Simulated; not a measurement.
# SnO₂: a failed or faulty run and its cure

System: SnO₂ (P1, 6 atoms in the cell).
Method of run 1: DFT, PBE, plane waves, PAW, no spin polarisation.

The structure derives from an entry of the Crystallography Open Database. Some settings of this run were made unusual or wrong on purpose. Text and figures count atoms from 1; the logs count them from 0 in places.

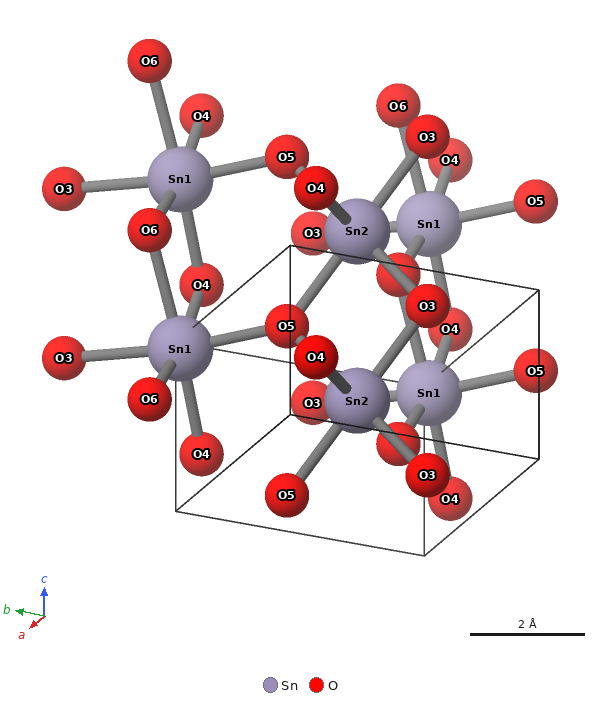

Fig. 1: The structure (ball-and-stick view of the cell of the calculation, repeated 1 × 1 × 2, seen at an oblique angle; bonded neighbours outside the cell are drawn too; atoms are numbered from 1 in the order of the input). An atom can appear more than once, as a periodic image.

The input, run 1:
```yaml
crystal:
  lattice:
    - [4.8277049961, 0.0, 0.0]
    - [0.0, 4.8277049961, 0.0]
    - [0.0, 0.0, 3.2379909406]
  atoms:
    - { symbol: Sn, position: [-0.041427552, 0.0, -0.0617666954] }
    - { symbol: Sn, position: [0.5, 0.5, 0.5] }
    - { symbol: O, position: [0.3066050863, 0.3066050863, 0.0] }
    - { symbol: O, position: [0.1933949137, 0.8066050863, 0.5] }
    - { symbol: O, position: [0.6933949137, 0.6933949137, 0.0] }
    - { symbol: O, position: [0.8066050863, 0.1933949137, 0.5] }
basis:
  ecutwfc: 420
kpoints:
  mp_grid: { grid: [1, 1, 1] }
hamiltonian:
  xc: pbe
scf:
  occupations: { method: gaussian, width: 0.05 }
  max_iter: 80
output:
  forces: true
  eigenvalues: true
  stress: true
```

Command:
```bash
dft run input.yaml --threads 2 --pin off --max-ram 5120MiB --backend cpu --events-out ev --progress --plain --runs-dir out
```

Hardware: 2 threads of AMD EPYC (Zen 3), 189 GiB of memory available, shared host.

Output, shortened to warnings, some set-up lines, iterations and results (run 1):
```
Basis set: ecut = 420 eV, 1495 PW (Γ), exchange–correlation on 72×72×48 points (8 copies of the dense FFT grid, shifted against one another)
Symmetry: 1 space group operations
k-points: 1
Initial density: superposition of atomic densities (neutral atoms: chi_scale 0, normalization atom), corrected by the library's trained network
[...]
SCF iter   1: F=—  HF=-14308.381372 eV  |F-HF|=—  |Δ(HF+E_count)|=         —  Δρ=6.21e-2  dr2=1.97e0  ethr=1.77e-3  ⟨swp⟩=6.0  Hψ=150  notcnv=0
SCF iter   2: F=—  HF=-14308.204143 eV  |F-HF|=—  |Δ(HF+E_count)|=   1.77e-1  Δρ=1.13e-1  dr2=8.16e0  ethr=1.77e-3  ⟨swp⟩=2.0  Hψ=60  notcnv=0  defer=1  recentre
SCF iter   3: F=—  HF=-14308.092527 eV  |F-HF|=—  |Δ(HF+E_count)|=   1.12e-1  Δρ=4.03e-2  dr2=9.70e-1  ethr=1.77e-3  ⟨swp⟩=2.0  Hψ=49  notcnv=0  defer=1
SCF iter   4: F=—  HF=-14307.947335 eV  |F-HF|=—  |Δ(HF+E_count)|=   1.45e-1  Δρ=2.21e-2  dr2=3.58e-1  ethr=1.77e-3  ⟨swp⟩=2.0  Hψ=50  notcnv=0
SCF iter   5: F=—  HF=-14307.914150 eV  |F-HF|=—  |Δ(HF+E_count)|=   3.32e-2  Δρ=1.73e-2  dr2=1.99e-1  ethr=6.88e-4  ⟨swp⟩=2.0  Hψ=37  notcnv=0
[... 14 lines ...]
SCF iter  20: F=—  HF=-14307.882123 eV  |F-HF|=—  |Δ(HF+E_count)|=   2.34e-8  Δρ=2.73e-5  dr2=6.82e-7  ethr=1.63e-9  ⟨swp⟩=1.0  Hψ=31  notcnv=0
SCF iter  21: F=—  HF=-14307.882123 eV  |F-HF|=—  |Δ(HF+E_count)|=   6.86e-8  Δρ=2.35e-5  dr2=4.23e-7  ethr=1.31e-9  ⟨swp⟩=1.0  Hψ=31  notcnv=0
SCF iter  22: F=—  HF=-14307.882123 eV  |F-HF|=—  |Δ(HF+E_count)|=   5.79e-8  Δρ=1.46e-5  dr2=1.46e-7  ethr=8.14e-10  ⟨swp⟩=2.0  Hψ=35  notcnv=0
SCF iter  23: F=-14307.882123 eV  HF=-14307.882123 eV  |F-HF|=2.20e-8  |Δ(HF+E_count)|=   1.76e-8  Δρ=6.91e-6  dr2=3.46e-8  ethr=1.92e-10  ⟨swp⟩=5.0  Hψ=115  notcnv=0
SCF 1 converged in 23 iterations: F = -14307.882123 eV  dr2 = 3.46e-8
SCF converged after 23 iterations
Free energy (F): -14307.882123 eV
Harris-Foulkes:  -14307.882123 eV  (|F-HF|=2.20e-8)
Internal energy: -14307.856336 eV  (E = F + TS)
E sigma→0 (E₀):  -14307.869229 eV
Entropy (-TS):   -0.025787 eV (-4.298 meV/atom)
Fermi energy:    9.549319 eV
--- Per-component energies (eV) ---
  E_band       = -135.719365
  E_kinetic    = 1093.466396
  E_local      = -3013.746809  (includes V_loc(G=0)·N_el)
  E_nonlocal   = 138.661401
  E_hartree    = 1553.597178
  E_xc         = -1050.386642
  E_vxc        = -558.438022  (∫ρ·V_xc dr)
  E_paw        = -8938.044645  (= ΣΔE_a)
  E_vpaw       = -902.866486  (= ΣTr[D̂ρ^β])
  E_aug_tail   = 0.010386  (compensation charges beyond the density's cutoff)
  E_ewald      = -4091.413601
  E_smearing   = -0.025787  (= −TS)
  E_closure    = 0.000000  (closes the sum)
  Σ components = -14307.882123   (vs F -14307.882123, Δ=0.00e0)
--- Forces (eV/Å), atoms counted from 1 ---
  atom   1  Sn     4.24033123    -1.64069829     3.42625431
  atom   2  Sn    -1.33740413    -0.04017921    -0.21552557
  atom   3  O      0.12440509     0.06843744    -0.07599577
  atom   4  O     -0.69432077     0.60183847    -0.32720947
  atom   5  O     -0.72333160    -0.82571557    -0.02752761
  atom   6  O     -1.60975364     1.83632814    -2.78017610
  max |Σ_I F_I| component: 1.80e-4 eV/Å
--- Stress (GPa, compression-positive) ---
       12.128479      -0.594559       3.422298
       -0.594555      15.612003      -4.685920
        3.422297      -4.685920      11.207624
  P = ⅓ Tr σ = 12.9827 GPa (129.827 kbar)
```

What should be changed in this input?

A setting was made wrong on purpose: one k-point for a small cell (`kpoints.mp_grid.grid`). One point cannot sample the zone of a small cell. The program still converged; that alone doesn't make its numbers results for the intended system. The mesh needn't hold the band edges, so the true gap of this method can differ.

A run of the same system that converges differs from this input as follows (lines with − go, lines with + come):
```diff
-  mp_grid: { grid: [1, 1, 1] }
+  mp_grid: { grid: [6, 6, 8] }
-  max_iter: 80
```

Output, shortened to warnings, some set-up lines, iterations and results (run 2):
```
Basis set: ecut = 420 eV, 1495 PW (Γ), exchange–correlation on 72×72×48 points (8 copies of the dense FFT grid, shifted against one another)
Symmetry: 1 space group operations
k-points: 148 of 288 (time reversal used)
Initial density: superposition of atomic densities (neutral atoms: chi_scale 0, normalization atom), corrected by the library's trained network
[...]
SCF iter   1: F=—  HF=-14317.150750 eV  |F-HF|=—  |Δ(HF+E_count)|=         —  Δρ=1.59e-3  dr2=8.07e-4  ethr=1.77e-3  ⟨swp⟩=6.1  Hψ=20984  notcnv=0  defer=9
SCF iter   2: F=—  HF=-14317.153037 eV  |F-HF|=—  |Δ(HF+E_count)|=   2.29e-3  Δρ=7.99e-4  dr2=1.94e-4  ethr=1.55e-6  ⟨swp⟩=2.0  Hψ=9658  notcnv=0  defer=23
SCF iter   3: F=—  HF=-14317.153353 eV  |F-HF|=—  |Δ(HF+E_count)|=   3.16e-4  Δρ=3.24e-4  dr2=5.60e-5  ethr=3.73e-7  ⟨swp⟩=2.4  Hψ=7444  notcnv=0
SCF iter   4: F=—  HF=-14317.153328 eV  |F-HF|=—  |Δ(HF+E_count)|=   2.50e-5  Δρ=8.19e-5  dr2=4.36e-6  ethr=1.08e-7  ⟨swp⟩=2.0  Hψ=6240  notcnv=0
SCF iter   5: F=—  HF=-14317.153329 eV  |F-HF|=—  |Δ(HF+E_count)|=   1.12e-6  Δρ=4.21e-5  dr2=8.92e-7  ethr=8.39e-9  ⟨swp⟩=2.0  Hψ=6547  notcnv=0
SCF iter   6: F=-14317.153329 eV  HF=-14317.153329 eV  |F-HF|=1.11e-7  |Δ(HF+E_count)|=   5.83e-7  Δρ=1.26e-5  dr2=8.45e-8  ethr=1.92e-10  ⟨swp⟩=6.6  Hψ=22258  notcnv=0
SCF 1 converged in 6 iterations: F = -14317.153329 eV  dr2 = 8.45e-8
SCF converged after 6 iterations
Free energy (F): -14317.153329 eV
Harris-Foulkes:  -14317.153329 eV  (|F-HF|=1.11e-7)
Internal energy: -14317.153329 eV  (E = F + TS)
E sigma→0 (E₀):  -14317.153329 eV
Fermi energy:    9.179701 eV
--- Per-component energies (eV) ---
  E_band       = -156.783706
  E_kinetic    = 1079.976955
  E_local      = -2996.125290  (includes V_loc(G=0)·N_el)
  E_nonlocal   = 134.353973
  E_hartree    = 1538.309100
  E_xc         = -1053.722967
  E_vxc        = -562.243477  (∫ρ·V_xc dr)
  E_paw        = -8928.541375  (= ΣΔE_a)
  E_vpaw       = -889.386652  (= ΣTr[D̂ρ^β])
  E_aug_tail   = 0.009876  (compensation charges beyond the density's cutoff)
  E_ewald      = -4091.413601
  E_smearing   = -0.000000  (= −TS)
  E_closure    = -0.000000  (closes the sum)
  Σ components = -14317.153329   (vs F -14317.153329, Δ=0.00e0)
--- Forces (eV/Å), atoms counted from 1 ---
  atom   1  Sn     4.52653856    -1.01592379     4.16699827
  atom   2  Sn    -1.73223466    -0.01421127    -0.01811783
  atom   3  O     -0.10149654    -0.27963360    -0.12373314
  atom   4  O     -0.40120092     0.22055974    -0.76507300
  atom   5  O     -0.60906003    -0.82422195     0.03806877
  atom   6  O     -1.68250348     1.91339424    -3.29808573
  max |Σ_I F_I| component: 5.73e-5 eV/Å
--- Stress (GPa, compression-positive) ---
        2.024778      -0.596542       3.111398
       -0.596543       6.300587      -5.712255
        3.111399      -5.712257       7.140671
  P = ⅓ Tr σ = 5.1553 GPa (51.553 kbar)
```

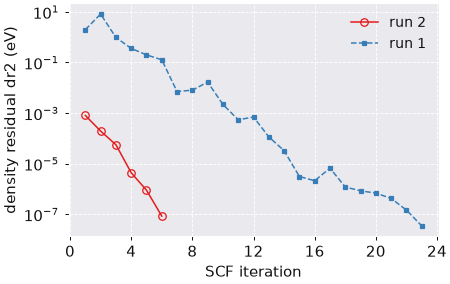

Fig. 2: Convergence of the two runs: density residual dr2 against the SCF iteration. Run 2 takes 6 iterations in all, and run 1 takes 23.

The two runs side by side:

| quantity | run 1 | run 2 |
| --- | --- | --- |
| outcome | converged | converged |
| free energy per atom (eV) | −2384.6470 | −2386.1922 |
| energy per atom, smearing taken to zero (eV) | −2384.6449 | −2386.1922 |
| gap on the mesh (eV) | 0.09 | 0.39 |
| pressure (GPa) | 12.98 | 5.16 |
| largest force (eV/Å) | 5.693 | 6.236 |
| SCF iterations | 23 | 6 |
| irreducible k-points | 1 | 148 |
| plane waves at Γ | 1495 | 1495 |
| wall time (shared host) | 3.2 s | 28 s |

The free energy of run 2 is 1545.2 meV per atom lower, which comes mainly from the change of mesh; a solver setting shouldn't move a converged energy. The gap on the mesh goes from 0.09 to 0.39 eV. The pressure goes from 12.98 to 5.16 GPa. The largest force goes from 5.693 to 6.236 eV/Å. The SCF takes 6 iterations against 23. The irreducible k-points go from 1 to 148. On the same kind of shared host run 2 took about 8.7 times as long.
